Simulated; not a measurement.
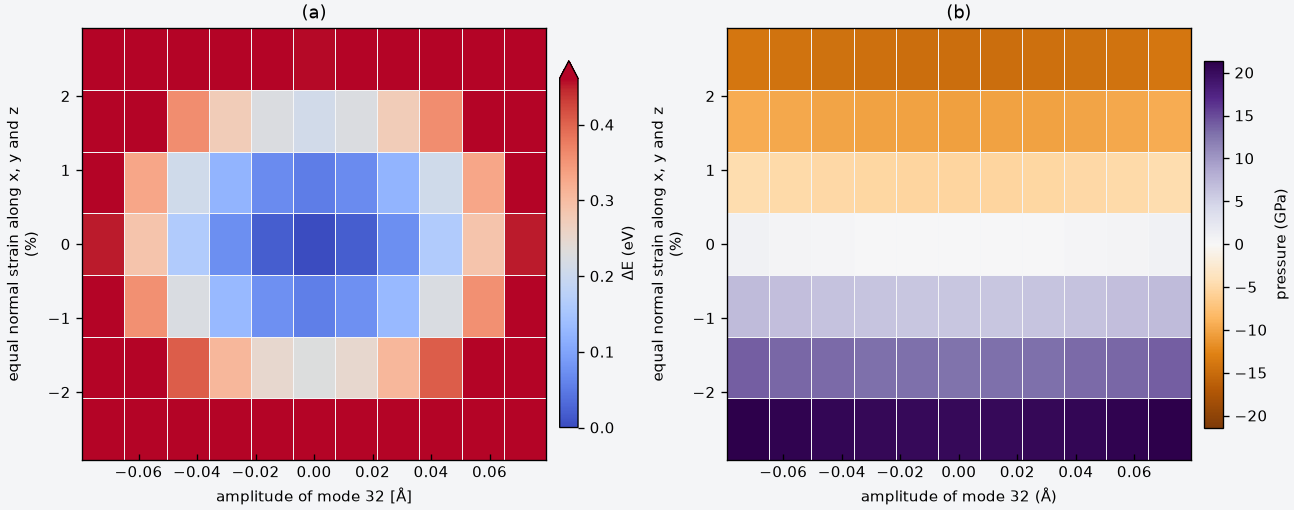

SiC (P6_3mc, No. 186; 12 atoms in the cell). The energy is mapped over a normal mode and a strain (zone-centre modes of the 12-atom cell of this scan) (x along [1 0 0], y along [1 2 0], z along [0 0 1] of the conventional cell). The first coordinate is: amplitude of mode 32 (840 cm⁻¹), largest displacement in the unstrained cell; the second: equal normal strain along x, y and z. Nothing is relaxed (the pattern is fixed in fractional coordinates). The grid has 11 × 7 points; 42 points were computed and 35 follow by symmetry. Points are written as (first, second). Energies are in eV per cell, from the lowest grid point. All numbers below come from DFT LDA, scalar-relativistic, plane waves, PAW. Settings: cutoff 520 eV, k-mesh 12×12×2 in the order of the run's cell vectors, gaussian smearing 0.05 eV, no spin polarisation.

Panel (a) is the energy; panel (b) is the computed pressure, in GPa.

Drawn: one coloured cell a grid point, one colour for all values above the top of the scale.

**How does the pressure vary over the map, and what is it at the lowest grid point?**

It runs from −14.8 GPa at (0.000 Å, 2.50 %) to 21.4 GPa at (−0.072 Å, −2.50 %). At the lowest grid point, (0.000 Å, 0.00 %), it is 0.0 GPa.

| second ↓, first → | −0.072 | −0.058 | −0.043 | −0.029 | −0.014 | 0.000 | 0.014 | 0.029 | 0.043 | 0.058 | 0.072 |
| --- | --- | --- | --- | --- | --- | --- | --- | --- | --- | --- | --- |
| 2.50 | −13.9 | −14.2 | −14.5 | −14.6 | −14.7 | −14.8 | −14.7 | −14.6 | −14.5 | −14.2 | −13.9 |
| 1.67 | −9.5 | −9.8 | −10.1 | −10.3 | −10.4 | −10.4 | −10.4 | −10.3 | −10.1 | −9.8 | −9.5 |
| 0.83 | −4.5 | −4.8 | −5.1 | −5.3 | −5.4 | −5.4 | −5.4 | −5.3 | −5.1 | −4.8 | −4.5 |
| 0.00 | 1.0 | 0.6 | 0.4 | 0.2 | 0.0 | 0.0 | 0.0 | 0.2 | 0.4 | 0.6 | 1.0 |
| −0.83 | 7.1 | 6.7 | 6.4 | 6.2 | 6.1 | 6.1 | 6.1 | 6.2 | 6.4 | 6.7 | 7.1 |
| −1.67 | 13.9 | 13.5 | 13.2 | 13.0 | 12.9 | 12.8 | 12.9 | 13.0 | 13.2 | 13.5 | 13.9 |
| −2.50 | 21.4 | 21.0 | 20.7 | 20.4 | 20.3 | 20.3 | 20.3 | 20.4 | 20.7 | 21.0 | 21.4 |

PAW datasets: the set soft_1.

The run behind this (12 atoms in its input) took 4.1 min (wall time) on 4 threads of Arm Neoverse V1. Launch command: `dft run input.yaml --threads 4 --pin off --max-ram 8192MiB --backend cpu --events-out ev --progress --plain --runs-dir out`. The host was shared with other jobs. The program was a development build.
